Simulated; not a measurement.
# VSi15C16 (charge −1): geometry relaxation (part 2 of 2)

VSi15C16 (defect cell, 32 atoms in the cell, total charge −1); DFT PBE, scalar-relativistic, plane waves, PAW, spin-polarised; cutoff 420 eV, 2×2×2 k-mesh, Gaussian smearing of 0.01 eV, collinear spins. The structure derives from a Materials Project entry. It belongs to a series of runs on one base structure; here: V on a Si site (b), charge -1, atoms relaxed at the host's cell, started again with a moment of 4 μB.

**Output, continued**
```
  k-point 0 ↑: bands = ["-53.4150", "-27.3544", "-27.3544", "-27.3201", "-5.7435", "-4.6001", "-4.4163", "-2.3984", "-2.3933", "-2.3933", "-2.2169", "-1.9136", "-1.9136", "-1.7077", "-1.5184", "-1.5184", "-1.3327", "-0.8202", "-0.8202", "-0.8053", "1.0542", "1.1295", "1.1295", "1.1752", "1.4856", "1.4856", "2.1847", "2.5319", "2.5710", "2.5710", "2.9726", "2.9726", "4.7156", "4.8125", "4.8158", "4.8158", "5.2366", "5.4744", "5.4744", "5.5125", "6.3316", "6.4285", "6.4285", "6.7425", "7.1064", "7.1064", "7.2038", "7.2254", "7.3153", "7.3153", "7.4486", "7.6773", "7.6773", "7.9278", "7.9278", "8.3148", "8.3148", "8.4349", "8.4349", "8.4647", "8.4734", "8.6841", "8.6841", "8.9723", "8.9723", "9.2904", "9.4253", "9.4253", "10.9195", "10.9195", "11.4037", "11.7382", "11.7382", "11.7991", "12.1628", "12.1628", "13.4881", "13.4881", "13.5081", "13.8571", "13.9234", "13.9234", "14.6843", "14.6942", "14.6942", "14.8057", "15.1339", "15.3985", "15.3985", "15.4685", "15.7878", "16.0242", "16.0411", "16.0411", "16.5007", "16.5007", "16.6263", "16.9178", "16.9332", "16.9332", "17.1176", "17.1176", "17.1201"]
  k-point 1 ↑: bands = ["-53.4150", "-27.3543", "-27.3543", "-27.3201", "-5.5772", "-5.2450", "-3.2642", "-3.1353", "-2.3309", "-2.3095", "-2.3095", "-2.1020", "-2.1020", "-1.8742", "-1.2837", "-1.2837", "-1.1443", "-1.0171", "-1.0171", "-0.8762", "1.4483", "1.4483", "1.4799", "1.7483", "1.8673", "1.8673", "2.1904", "2.1904", "2.2439", "2.2483", "2.2483", "2.4334", "2.8105", "4.9737", "5.7550", "5.7550", "5.7671", "5.8659", "5.8659", "6.1378", "6.4647", "6.4647", "6.5072", "6.6326", "6.8467", "6.8467", "7.0178", "7.0178", "7.1510", "7.1510", "7.3425", "7.6781", "7.8190", "7.8631", "7.8631", "7.9808", "8.0857", "8.2298", "8.2298", "8.4261", "8.4261", "8.5986", "8.5986", "8.7092", "9.1178", "9.1178", "9.3548", "9.3548", "11.0563", "11.0563", "11.5003", "12.0123", "12.0123", "12.1210", "12.4154", "12.4154", "13.2010", "13.2010", "13.4266", "13.8360", "13.8853", "13.8853", "14.0146", "14.6503", "15.2137", "15.2137", "15.5837", "15.6492", "15.6492", "15.9979", "16.0462", "16.0462", "16.1126", "16.1896", "16.5512", "16.5512", "16.7172", "16.7172", "16.8160", "16.8970", "16.8970", "16.9218", "17.0985"]
  k-point 2 ↑: bands = ["-53.4150", "-27.3544", "-27.3544", "-27.3201", "-4.7617", "-4.6360", "-3.6250", "-3.5914", "-3.5484", "-3.2966", "-2.7888", "-2.6710", "-1.8997", "-1.8455", "-1.7232", "-1.5768", "-1.4217", "-1.0292", "-0.5148", "-0.5117", "1.8626", "2.1504", "2.3161", "2.4220", "2.4403", "2.5959", "2.6933", "3.5997", "3.6474", "4.0486", "4.2389", "4.2688", "4.3121", "4.3909", "4.4353", "4.5361", "4.7092", "4.8614", "4.9786", "5.2526", "5.3150", "5.7348", "5.8576", "6.0232", "6.1925", "6.2647", "6.4484", "6.4959", "6.7445", "6.8263", "6.9367", "6.9463", "7.0770", "7.2704", "7.3897", "7.3921", "7.4625", "7.6333", "7.7533", "7.8328", "7.9401", "8.1015", "8.5562", "8.5626", "8.7754", "8.8277", "8.9068", "9.0927", "11.2279", "11.4754", "12.1168", "12.2523", "12.7337", "13.2632", "13.3140", "13.6015", "13.7466", "13.9455", "14.1353", "14.1790", "14.4231", "14.6348", "15.2465", "15.2900", "15.3902", "15.6895", "15.8242", "16.0158", "16.2178", "16.3245", "16.4598", "16.9097", "17.0533", "17.1173", "17.1259", "17.2382", "17.2982", "17.4602", "17.4850", "17.5399", "17.6922", "17.7737", "18.0919"]
  k-point 3 ↓: bands = ["-52.0974", "-26.0657", "-26.0656", "-26.0016", "-4.5399", "-4.5098", "-4.3571", "-4.0274", "-2.6464", "-2.6461", "-2.4679", "-2.3878", "-2.3695", "-2.2684", "-2.2234", "-1.6353", "-1.0578", "-0.8889", "-0.8096", "-0.7214", "2.2000", "2.2180", "2.2946", "2.6372", "3.0365", "3.0488", "3.0537", "3.1411", "3.1779", "3.3437", "3.4689", "4.2104", "4.7880", "4.8426", "4.8858", "4.8978", "4.9771", "4.9890", "5.2046", "5.3565", "5.3709", "5.5248", "5.6230", "5.9395", "5.9732", "5.9848", "6.0425", "6.0870", "6.3047", "6.4355", "6.5761", "7.2575", "7.2832", "7.3059", "7.7077", "7.8541", "7.8622", "8.0001", "8.0481", "8.1137", "8.1893", "8.3795", "8.4446", "8.4901", "8.6053", "8.6351", "9.1541", "9.2621", "12.3912", "12.6082", "12.7786", "12.9963", "13.1047", "13.4152", "13.4734", "13.6201", "13.6566", "13.9077", "14.2890", "14.3382", "14.6648", "15.0374", "15.1667", "15.2997", "15.3575", "15.4993", "15.7747", "15.9314", "16.1526", "16.2757", "16.3548", "16.6619", "16.7168", "16.8392", "16.8775", "17.2099", "17.7454", "17.7617", "17.8019", "17.8601", "17.9308", "18.0333", "18.0550"]
--- Relaxed structure (2 steps of the walk, 2 accepted, 0 SCFs on fresh bases) ---
  F+E_penalty+E_count = -16456.77634645 eV   max|allowed force component| = 2.074e-2 eV/Å
  atoms:
    - { symbol: V, position: [0.16666666666666666, 0.33333333333333326, 0.9336227735999999] }
    - { symbol: Si, position: [0.1644110781999999, 0.8322055390999997, 0.9390164692999999] }
    - { symbol: Si, position: [0.6677944609, 0.33558892180000005, 0.9390164692999999] }
    - { symbol: Si, position: [0.6677944608999999, 0.8322055390999997, 0.9390164692999999] }
    - { symbol: Si, position: [0.33362356156666667, 0.16637643843333333, 0.4383544775999999] }
    - { symbol: Si, position: [0.3336235615666666, 0.6672471231333332, 0.4383544775999999] }
    - { symbol: Si, position: [0.8327528768666665, 0.16637643843333333, 0.4383544775999999] }
    - { symbol: Si, position: [0.8333333333333335, 0.6666666666666666, 0.4368502490999999] }
    - { symbol: Si, position: [0.4991383911999999, 0.4995691955999999, 0.6869993353999999] }
    - { symbol: Si, position: [0.4999999999999999, 0.9999999999999998, 0.6891962215999999] }
    - { symbol: Si, position: [1.0004308043999999, 0.4995691955999999, 0.6869993353999999] }
    - { symbol: Si, position: [1.0004308043999999, 1.0008616088000002, 0.6869993353999999] }
    - { symbol: Si, position: [0.5006136119333333, 0.5003068059666667, 0.18826514599999997] }
    - { symbol: Si, position: [0.4999999999999999, 0.9999999999999998, 0.18781351969999996] }
    - { symbol: Si, position: [0.9996931940333332, 0.5003068059666665, 0.18826514599999997] }
    - { symbol: Si, position: [0.9996931940333332, 0.9993863880666667, 0.18826514599999997] }
    - { symbol: C, position: [0.16666666666666666, 0.33333333333333326, 0.7362419053999999] }
    - { symbol: C, position: [0.16604214526666666, 0.8330210726333334, 0.7499844219999999] }
    - { symbol: C, position: [0.6669789273666665, 0.3339578547333333, 0.7499844219999999] }
    - { symbol: C, position: [0.6669789273666664, 0.8330210726333331, 0.7499844219999999] }
    - { symbol: C, position: [0.3337773415666666, 0.1662226584333333, 0.2505300234999999] }
    - { symbol: C, position: [0.33377734156666666, 0.6675546831333332, 0.2505300234999999] }
    - { symbol: C, position: [0.8324453168666665, 0.1662226584333333, 0.2505300234999999] }
    - { symbol: C, position: [0.8333333333333335, 0.6666666666666666, 0.2523035538999999] }
    - { symbol: C, position: [-0.0009925487000000202, -0.0019850973999999974, 0.49928333009999987] }
    - { symbol: C, position: [-0.00099254870000004, 0.5009925487, 0.49928333009999987] }
    - { symbol: C, position: [0.5, 2.3129646340972137e-18, 0.5016428400999999] }
    - { symbol: C, position: [0.5019850974, 0.5009925486999999, 0.49928333009999987] }
    - { symbol: C, position: [-0.005423433300000057, -0.010846866599999958, 0.004304765699999999] }
    - { symbol: C, position: [-0.005423433300000058, 0.5054234332999998, 0.004304765699999999] }
    - { symbol: C, position: [0.5, 2.3129646340972137e-18, 0.00010702719999999999] }
    - { symbol: C, position: [0.5108468665999999, 0.5054234333, 0.004304765699999999] }
--- Löwdin populations: 32 sites ---
  site symbol       q [e]    m [muB]
     0      V     12.0496     1.5076
     1     Si      2.9981     0.0412
     2     Si      2.9981     0.0412
     3     Si      2.9981     0.0412
     4     Si      2.9703    -0.0033
     5     Si      2.9703    -0.0033
     6     Si      2.9703    -0.0033
     7     Si      2.9663     0.0022
     8     Si      2.9644     0.0131
     9     Si      2.9570     0.0023
    10     Si      2.9644     0.0131
    11     Si      2.9644     0.0131
    12     Si      2.9606     0.0252
    13     Si      2.9514     0.0104
    14     Si      2.9606     0.0252
    15     Si      2.9606     0.0252
    16      C      5.0403    -0.0212
    17      C      5.0062     0.0010
    18      C      5.0062     0.0010
    19      C      5.0062     0.0010
    20      C      5.0031    -0.0004
    21      C      5.0031    -0.0004
    22      C      5.0031    -0.0004
    23      C      5.0206     0.0325
    24      C      5.0002    -0.0002
    25      C      5.0002    -0.0002
    26      C      4.9929     0.0089
    27      C      5.0002    -0.0002
    28      C      4.9873    -0.0342
    29      C      4.9873    -0.0342
    30      C      5.0014     0.0143
    31      C      4.9873    -0.0342
  spilling = 0.009781 (of n_electrons = 138.000000)
```

**Trajectory as extended XYZ (Å, eV, eV/Å), 2 frames, from step=1 to step=2**
```
32
Lattice="-6.1882 0.0000 0.0000 3.0941 -5.3592 0.0000 0.0000 0.0000 10.1293" Properties=species:S:1:pos:R:3:forces:R:3 step=1 energy=-16456.77634
V     0.0000   -1.7864    9.4570    0.0000   0.0000   0.0060
Si    1.5575   -4.4599    9.5116    0.0054   0.0031   0.0028
Si   -3.0941   -1.7985    9.5116    0.0000  -0.0062   0.0028
Si   -1.5575   -4.4599    9.5116   -0.0054   0.0031   0.0028
Si   -1.5498   -0.8916    4.4402    0.0042  -0.0025  -0.0002
Si    0.0000   -3.5759    4.4402    0.0000   0.0049  -0.0002
Si   -4.6385   -0.8916    4.4402   -0.0042  -0.0025  -0.0002
Si   -3.0941   -3.5728    4.4250    0.0000   0.0000  -0.0016
Si   -1.5431   -2.6773    6.9588   -0.0011  -0.0007  -0.0014
Si    0.0000   -5.3592    6.9811    0.0000   0.0000   0.0030
Si   -4.6452   -2.6773    6.9588    0.0011  -0.0007  -0.0014
Si   -3.0941   -5.3638    6.9588    0.0000   0.0013  -0.0014
Si   -1.5499   -2.6812    1.9070   -0.0005  -0.0003  -0.0056
Si    0.0000   -5.3592    1.9024    0.0000   0.0000  -0.0047
Si   -4.6383   -2.6812    1.9070    0.0005  -0.0003  -0.0056
Si   -3.0941   -5.3559    1.9070    0.0000   0.0006  -0.0056
C     0.0000   -1.7864    7.4576    0.0000   0.0000  -0.0221
C     1.5500   -4.4643    7.5968   -0.0003  -0.0002  -0.0033
C    -3.0941   -1.7897    7.5968    0.0000   0.0003  -0.0033
C    -1.5500   -4.4643    7.5968    0.0003  -0.0002  -0.0033
C    -1.5512   -0.8908    2.5377   -0.0026   0.0015   0.0075
C     0.0000   -3.5775    2.5377    0.0000  -0.0030   0.0075
C    -4.6371   -0.8908    2.5377    0.0026   0.0015   0.0075
C    -3.0941   -3.5728    2.5557    0.0000   0.0000   0.0083
C     0.0000    0.0106    5.0574    0.0000   0.0019   0.0008
C     1.5563   -2.6849    5.0574    0.0016  -0.0009   0.0008
C    -3.0941    0.0000    5.0813    0.0000   0.0000  -0.0010
C    -1.5563   -2.6849    5.0574   -0.0016  -0.0009   0.0008
C     0.0000    0.0581    0.0436    0.0000   0.0053   0.0044
C     1.5974   -2.7087    0.0436    0.0046  -0.0026   0.0044
C    -3.0941    0.0000    0.0011    0.0000   0.0000  -0.0028
C    -1.5974   -2.7087    0.0436   -0.0046  -0.0026   0.0044
32
Lattice="-6.1882 0.0000 0.0000 3.0941 -5.3592 0.0000 0.0000 0.0000 10.1293" Properties=species:S:1:pos:R:3:forces:R:3 step=2 energy=-16456.77635
V     0.0000   -1.7864    9.4570    0.0000   0.0000   0.0053
Si    1.5575   -4.4599    9.5116    0.0048   0.0028   0.0025
Si   -3.0941   -1.7985    9.5116    0.0000  -0.0056   0.0025
Si   -1.5575   -4.4599    9.5116   -0.0048   0.0028   0.0025
Si   -1.5498   -0.8916    4.4402    0.0042  -0.0025  -0.0002
Si    0.0000   -3.5759    4.4402    0.0000   0.0049  -0.0002
Si   -4.6385   -0.8916    4.4402   -0.0042  -0.0025  -0.0002
Si   -3.0941   -3.5728    4.4250    0.0000   0.0000  -0.0016
Si   -1.5431   -2.6773    6.9588   -0.0014  -0.0008  -0.0014
Si    0.0000   -5.3592    6.9811    0.0000   0.0000   0.0030
Si   -4.6452   -2.6773    6.9588    0.0014  -0.0008  -0.0014
Si   -3.0941   -5.3638    6.9588    0.0000   0.0016  -0.0014
Si   -1.5499   -2.6812    1.9070   -0.0004  -0.0003  -0.0051
Si    0.0000   -5.3592    1.9024    0.0000   0.0000  -0.0047
Si   -4.6383   -2.6812    1.9070    0.0004  -0.0003  -0.0051
Si   -3.0941   -5.3559    1.9070    0.0000   0.0005  -0.0051
C     0.0000   -1.7864    7.4576    0.0000   0.0000  -0.0207
C     1.5500   -4.4643    7.5968   -0.0003  -0.0002  -0.0033
C    -3.0941   -1.7897    7.5968    0.0000   0.0004  -0.0033
C    -1.5500   -4.4643    7.5968    0.0003  -0.0002  -0.0033
C    -1.5512   -0.8908    2.5377   -0.0026   0.0015   0.0076
C     0.0000   -3.5775    2.5377    0.0000  -0.0030   0.0076
C    -4.6371   -0.8908    2.5377    0.0026   0.0015   0.0076
C    -3.0941   -3.5728    2.5557    0.0000   0.0000   0.0083
C     0.0000    0.0106    5.0574    0.0000   0.0018   0.0009
C     1.5563   -2.6849    5.0574    0.0015  -0.0009   0.0009
C    -3.0941    0.0000    5.0813    0.0000   0.0000  -0.0010
C    -1.5563   -2.6849    5.0574   -0.0015  -0.0009   0.0009
C     0.0000    0.0581    0.0436    0.0000   0.0040   0.0039
C     1.5974   -2.7087    0.0436    0.0034  -0.0020   0.0039
C    -3.0941    0.0000    0.0011    0.0000   0.0000  -0.0029
C    -1.5974   -2.7087    0.0436   -0.0034  -0.0020   0.0039
```

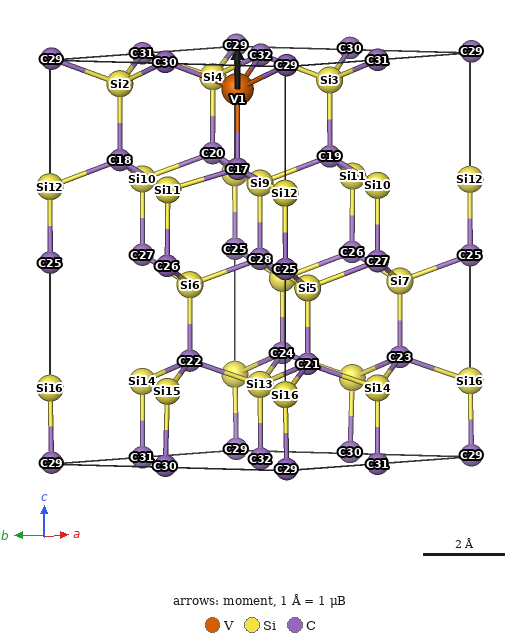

Magnetic moments of the sites as black arrows (ball-and-stick view of the cell of the calculation, seen at an oblique angle; atoms are numbered from 1 in the order of the input); small moments hardly show. The run is collinear, so the axis drawn is arbitrary. Site moments: V1 (1.05 μB). They are counted near the atoms and needn't add up to the moment of the cell.

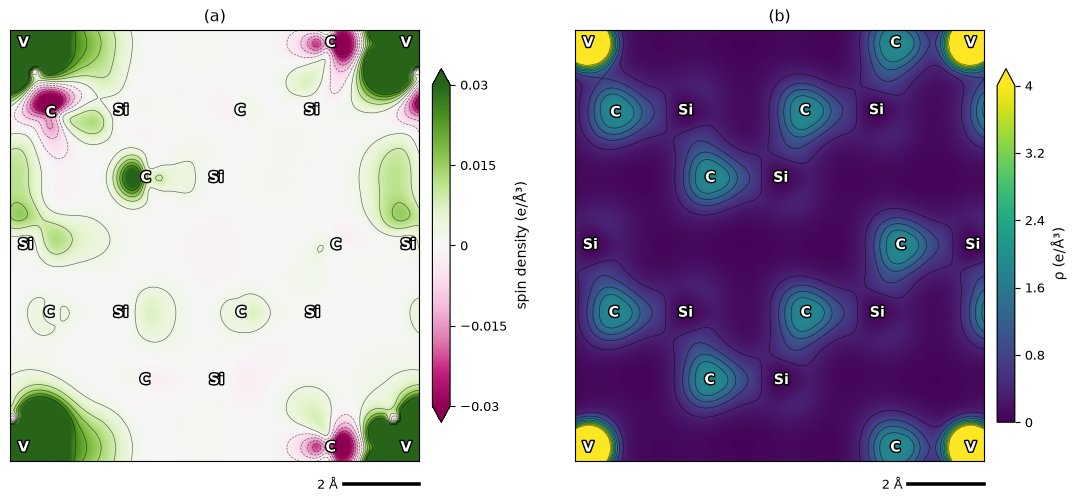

(a) magnetisation density (up minus down); (b) valence electron density on the (110) plane of the calculation cell. Si–C (1.87 Å): the density is about 0.92 e/Å³ at the midpoint. V–C (1.98 Å): ρ is about 0.8 e/Å³ halfway. Si–C (1.89 Å): ρ is about 0.89 e/Å³ halfway. Away from the nuclei the density in this plane falls to 0.04 e/Å³ at its lowest. The spin density sits on V: +1.0 μB in one cell of 32 atoms: a single local moment. The cell of the calculation (32 atoms) carries 1.8 μB net. The fields are those of the smooth PAW valence density.

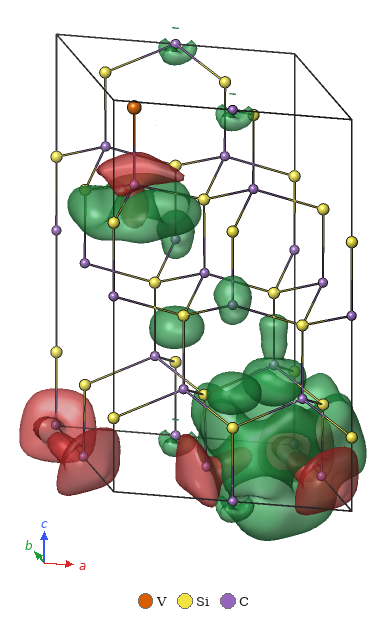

Isosurfaces of the spin density at +0.003 (green) and −0.003 e/Å³ (red), seen slightly off an axis. Sticks mark near contacts. The outline is the calculation cell. The spin density sits on V: +1.0 μB in one cell of 32 atoms: a single local moment. The cell of the calculation (32 atoms) carries 1.8 μB net.
